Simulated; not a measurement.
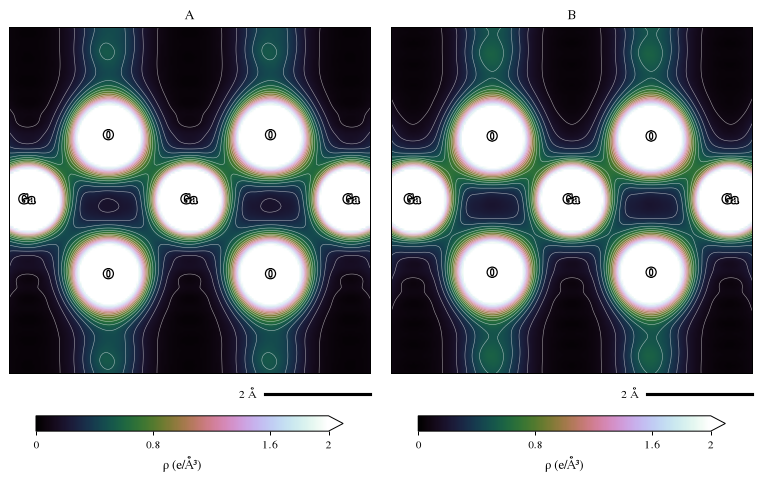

Ga₂O₃. The valence pseudo-density of two cells that differ in size, on the (010) plane of each (indices in the axes of the calculation cell), at one length scale and on one colour scale: A has 10.9 Å³ an atom and B 10.2.

All numbers below come from Kohn-Sham DFT of a periodic cell, PBE with D3(BJ), built-in PAW.

In a PAW calculation such maps are meaningful between the atoms, not at the nuclei.

What changes from the larger cell to the smaller?

From the larger cell to the smaller, Ga–O goes from 1.96 to 1.92 Å, and the density at its midpoint from 0.64 to 0.7 e/Å³; the pressure goes from −1.4 to 11 GPa; the Kohn–Sham gap goes from 2.1 eV to 2.6 eV.

Time and hardware: of two timed runs behind this (PBE+D3(BJ) single point), the shorter needed 24 s of wall time and the longer 27 s, on 2 threads of Arm Neoverse V1. Shared hosts; development build.
